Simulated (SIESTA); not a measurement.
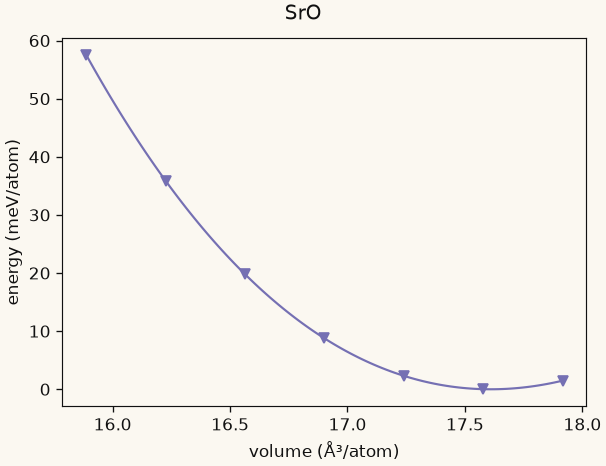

Plotted: energy against volume for SrO, space group Fm-3m (No. 225).

Structure:
```xyz
2
Lattice="0.0000 2.5663 2.5663 2.5663 0.0000 2.5663 2.5663 2.5663 0.0000" Properties=species:S:1:pos:R:3 pbc="T T T"
Sr    2.5663    2.5663    2.5663
O     0.0000    0.0000    0.0000
```

How it was computed, with SIESTA 5.4.2: DFT in numerical atomic orbitals with pseudopotentials, no spin polarisation; energies at scaled volumes of the given cell, shape and fractions fixed, counted from the fit's minimum, third-order Birch-Murnaghan fit. Level: PBE.

k mesh 9×9×9; occupations Fermi–Dirac; smearing width 0.05 eV; potentials PseudoDojo 0.4 standard, converted to PSML, two zetas on semicore shells; program settings basis DZP, mesh cutoff 800 Ry.

This calculation gives: equilibrium volume 17.61 Å³/atom and bulk modulus 92.0 GPa.

Now the level changes from PBE to PBEsol. How do these quantities change?

The equilibrium volume falls from 17.61 to 16.90 Å³/atom (−4.0 %) and the bulk modulus rises from 92.0 to 99.9 GPa (+8.6 %).

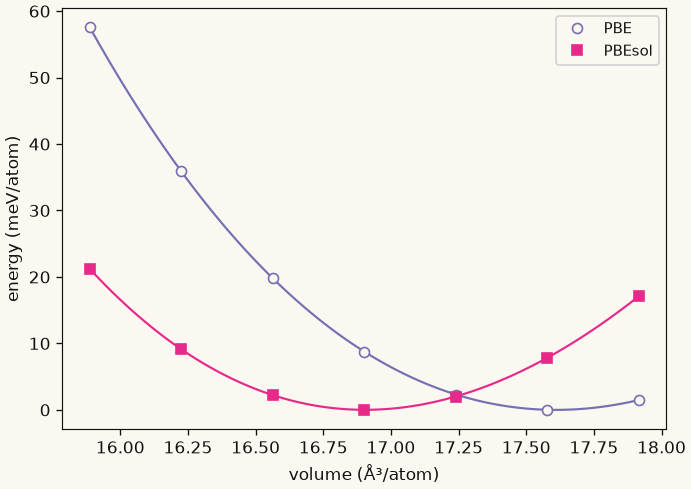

The two results together.

For both, limits of the calculation: mulliken charges mean little with such far-reaching orbitals.

V0 and the bulk modulus come from third-order Birch–Murnaghan fits.

Wall-clock times with 2 atoms in the input: PBEsol single point (7 runs), 41 to 48 s each; PBE single point (7 runs), 42 to 51 s each; PBEsol equation of state, 5.1 min; PBE equation of state, 5.3 min. They ran on one thread of Arm Neoverse V1. This isn't a like-for-like benchmark. The hosts were shared with other jobs, which can slow a run.
